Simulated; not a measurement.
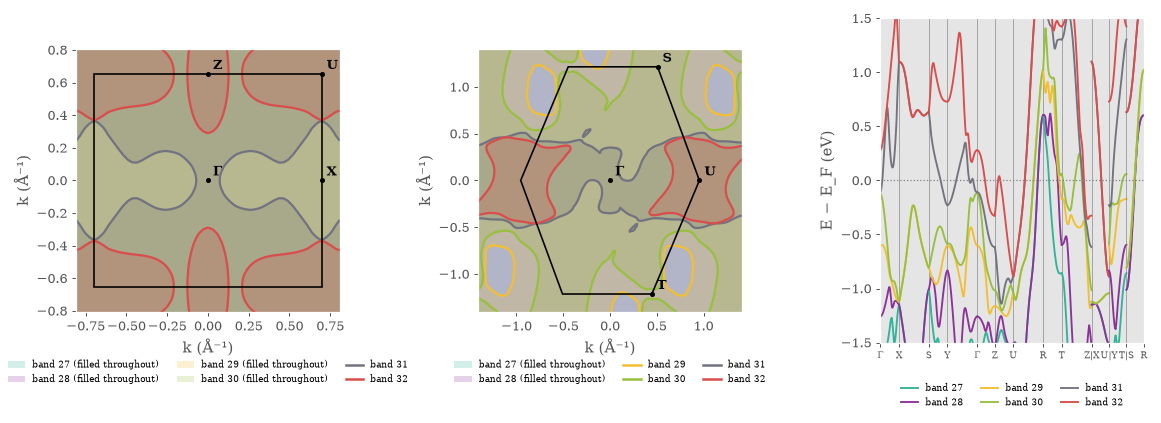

NbRh (space group Pmma, No. 51): cuts through the Fermi surface in the plane through Γ, X and Z and the plane through Γ, U and S, filled states shaded, and the bands that cross the Fermi level.

All numbers here come from DFT PBE, scalar-relativistic, plane waves, PAW; levels and slopes on a dense k mesh at the converged density. No spin polarisation. k mesh for the levels: 16×26×16. Unrelaxed database geometry (residual pressure 10 GPa, largest force 0.7 eV/Å). Sheets, masses and frequencies are those of this strained cell.

Q: Give each band's level at the labelled points, in eV from the Fermi level.

A:
| band | Γ | X | Z | U | Y | S |
| --- | --- | --- | --- | --- | --- | --- |
| band 27 | below | −1.15 | below | below | below | −1.01 |
| band 28 | −1.26 | −1.15 | below | below | −0.83 | −1.01 |
| band 29 | −0.60 | −1.12 | −1.16 | −1.04 | −0.60 | −0.81 |
| band 30 | −0.12 | −1.12 | −1.02 | −1.04 | −0.58 | −0.81 |
| band 31 | −0.11 | +1.10 | −0.62 | −0.89 | −0.23 | +0.63 |
| band 32 | +0.28 | +1.10 | −0.33 | −0.89 | +0.73 | +0.63 |

Negative values are filled states; "above" and "below" lie outside the plotted window.

Spin-orbit coupling is left out; with Nb and Rh it can split, shift or remove sheets.

The run behind this (4 atoms in its input) took 2.1 min on one thread of Arm Neoverse V1, with a peak memory of 1.2 GiB. Command: `dft run input.yaml --threads 1 --pin off --max-ram 3072MiB --backend cpu --events-out ev --progress --plain --runs-dir out`. The host was shared, so the time is rough. The program was a development build.
